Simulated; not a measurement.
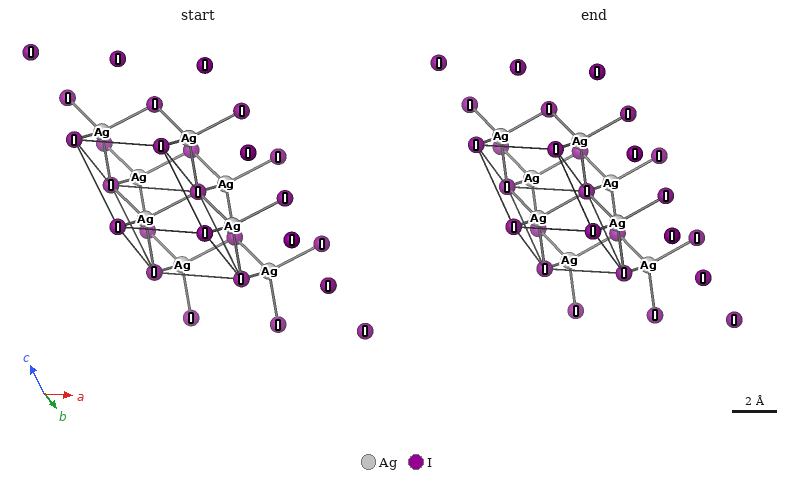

The structure of a crystal of AgI (set up in I-4m2) before (left) and after (right) a relaxation, at one scale.

The picture is a ball-and-stick view of the cell of the calculation, repeated 2 × 2 × 2 with one cell outlined, seen from a free direction.

Case: relaxed at 12 GPa.

Theory: DFT LDA, scalar-relativistic, plane waves, PAW.

The input:
```yaml
crystal:
  lattice:
    - [-2.2453025837, 2.2453025837, 3.1716346899]
    - [2.2453025837, -2.2453025837, 3.1716346899]
    - [2.2453025837, 2.2453025837, -3.1716346899]
  atoms:
    - { symbol: Ag, position: [0.25, 0.75, 0.5] }
    - { symbol: I, position: [0.0, 0.0, 0.0] }
basis:
  ecutwfc: 420
kpoints:
  mp_grid: { grid: [8, 8, 8] }
hamiltonian:
  xc: lda
scf:
  occupations: { method: fixed }
output:
  forces: true
  stress: true
  eigenvalues: true
relax:
  adjacent_minimum: "off"
  f_tol: 0.001
  max_steps: 60
  cell: { stress_tol: 0.02, p_target: 12.0 }
```

**What changed between the two?**

The run was cut off at its time limit before it had confirmed the relaxation, so the last structure need not be the relaxed one. No atom moves by more than 0.005 Å relative to the cell. The volume changes by −17.9 %, with a = b = c 4.488 → 4.157 Å (−7.4 %), α 120.0° → 117.5°, β 120.0° → 117.5°, γ 90.1° → 94.3°. Some distances before and after: Ag1–I2 2.749 → 2.577 Å. Among the angles between lasting bonds that change: I2–Ag1–I2 109.5° → 113.5°, Ag1–I2–Ag1 109.5° → 113.5°. The space group stays I-4m2 (No. 119). After 6 geometry steps the energy has risen by 195 meV per atom. With the target pressure of 12 GPa, the enthalpy E + pV changes by −233 meV per atom. All forces vanish by symmetry, so only the cell relaxes. The pressure goes from 0.00 to 13.50 GPa. The run took of the order of 60 core-seconds on a shared host.
